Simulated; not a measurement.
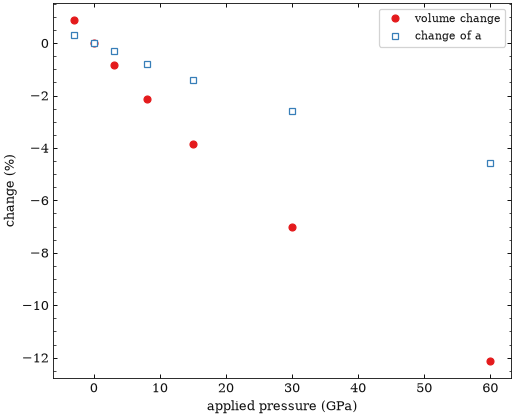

The figure shows the volume change and change of a against applied pressure for TaN, space group P6_3/mmc (No. 194).

Cell as given: a = 2.889 Å, b = 2.889 Å, c = 5.861 Å, α = 90.00°, β = 90.00°, γ = 120.00°; 4 atoms.

Calculation: volume, enthalpy and cell of a crystal along a series of hydrostatic pressures at zero temperature, keeping its symmetry; changes are against the given cell; the k mesh follows the cell and the gap; plane waves with PAW datasets, Γ-centred k mesh. Level: PBEsol, no spin polarisation.

- wave cutoff: 420 eV
- occupations: Gaussian
- k mesh at zero pressure: 18×18×8
- smearing width at zero pressure: 0.1 eV

The change of b equals the change of a.

Q: What does the volume change do across the range?

A: It falls from 0.88 % at applied pressure −3 GPa to −12.14 % at 60 GPa.

Q: Read off the course of the change of a.

A: It falls from 0.32 % at applied pressure −3 GPa to −4.59 % at 60 GPa.

Q: Is there a gap?

A: No, the levels on the k mesh show a metal at every point.

Limits of the calculation: far from the equilibrium volume.

Time and hardware: 7 timed runs behind this (inputs of 4 atoms) took 11 to 51 s of wall time each (median 24 s), on 1 to 2 threads of Intel Xeon 6975P-C (Granite Rapids) or Intel Xeon Platinum 8488C (Sapphire Rapids). Of these: PBEsol cell relaxation, 11 s on 2 threads. The hosts were shared with other jobs. The program was a development build.
